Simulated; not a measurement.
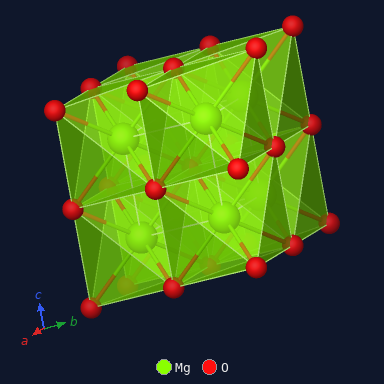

System: MgO, space group Fm-3m (No. 225). The picture shows the cell.

The given structure:
```yaml
crystal:
  lattice:
    - [0.00000, 2.13515, 2.13515]
    - [2.13515, 0.00000, 2.13515]
    - [2.13515, 2.13515, 0.00000]
  atoms:
    - { symbol: Mg, position: [0.00000, 0.00000, 0.00000] }
    - { symbol: O, position: [0.50000, 0.50000, 0.50000] }
```

Computed with an electronic-structure code: all atoms of one element of a crystal moved along a line, all else fixed, by plane-wave density functional theory with PAW datasets, free energies less that of the undisturbed cell, pressure positive in compression; scalar-relativistic. Level: r2SCAN, no spin polarisation.

- wave cutoff: 500 eV
- k mesh: 10×10×10
- occupations: Gaussian
- smearing width: 0.05 eV
- k shift: (0, 0, 0) (mesh steps)
- start: as given
- moved element: Mg
- direction: (0, 1, 0) (Cartesian unit vector)

The points at displacement −0.375, −0.125, 0.25 and 0.5 follow from computed ones by symmetry.

What does the calculation give for the energy change, force along the direction (sum over moved atoms) and pressure against displacement? The displacement takes the values −0.5000, −0.3750, −0.2500, −0.1250, 0.0000, 0.0625, 0.1250, 0.1875, 0.2500, 0.3125, 0.3750, 0.4375, 0.5000 Å.

The energy rises on both sides of the starting structure, which is therefore a minimum along this path. The energy change is 1.18 eV/cell at displacement −0.5000 Å and 1.18 eV/cell at 0.5000 Å; the lowest computed point is at displacement 0.0000 Å (0.00 eV/cell). The force along the direction (sum over moved atoms) falls from 7.6 eV/Å at displacement −0.5000 Å to −7.6 eV/Å at 0.5000 Å, and changes sign near 0.00 Å. The pressure goes from 23.1 GPa at displacement −0.5000 Å to 23.1 GPa at 0.5000 Å, not monotonically, with a low of −7.1 GPa at 0.0000 Å, and changes sign near −0.27 Å and 0.27 Å. The harmonic force constant k (E = k x²/2 near the start) is 4.47 eV/Å².

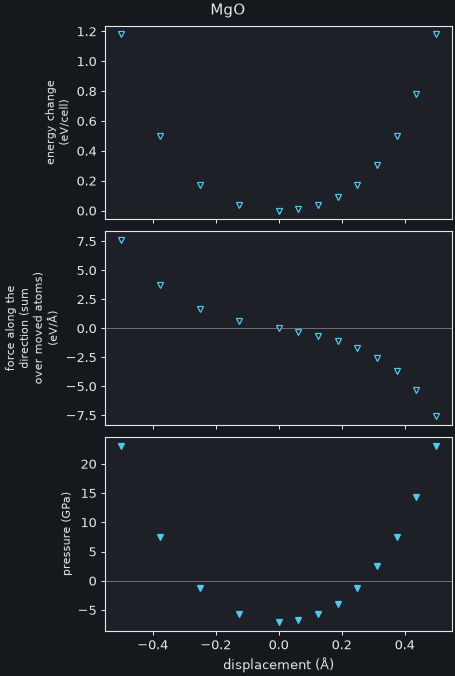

Caveats: reference crystal is not relaxed.

Run times: 9 of the runs behind this (r2SCAN single point; inputs of 2 atoms) needed 3.8 to 5.3 s of wall time each (median 3.9 s), on one thread of Intel Xeon at 2.5 GHz (Skylake/Cascade Lake) or Intel Xeon at 2.7 GHz. Launch command: `dft run input.yaml --threads 1 --pin off --max-ram 2560MiB --backend cpu --events-out ev --progress --plain --runs-dir out`. The hosts were shared, so the times are rough. The program was a development build.
